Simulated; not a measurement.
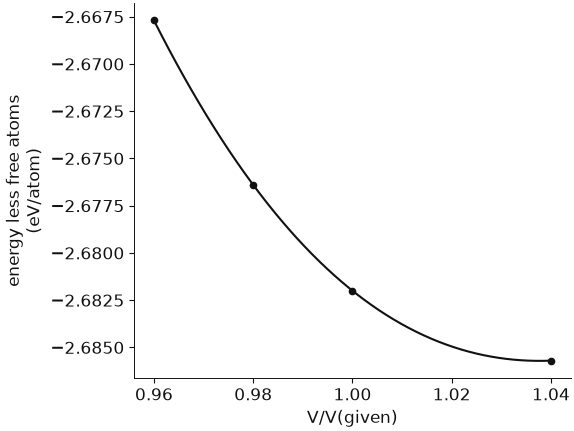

The picture above shows the energy less free atoms against V/V(given) for AgCl, space group Fm-3m (No. 225).

Cell as given: a = 3.922 Å, b = 3.922 Å, c = 3.922 Å, α = 60.00°, β = 60.00°, γ = 60.00°; 2 atoms.

Computed with an electronic-structure code: periodic Kohn-Sham DFT of a crystal at fixed atoms, scaled to the stated factor times the given cell, energy less spherical unpolarised free atoms. Level: PBE.

method all-electron LAPW; relativity scalar; k mesh 9×9×9; occupations Fermi–Dirac; smearing width 0.01 eV; basis error target 0.5 (meV/atom); nucleus Gaussian.

V(given) is 21.33 Å³/atom.

The numbers behind the figure:

```csv
V/V(given),energy less free atoms (eV/atom)
0.96,-2.6677
0.98,-2.6764
1.00,-2.6820
1.04,-2.6857
```

Cost: 4 timed runs behind this (inputs of 2 atoms) needed 6 to 11 s of wall time each, on one thread of Arm Neoverse V2. The hosts were shared with other jobs. The program was a development build.
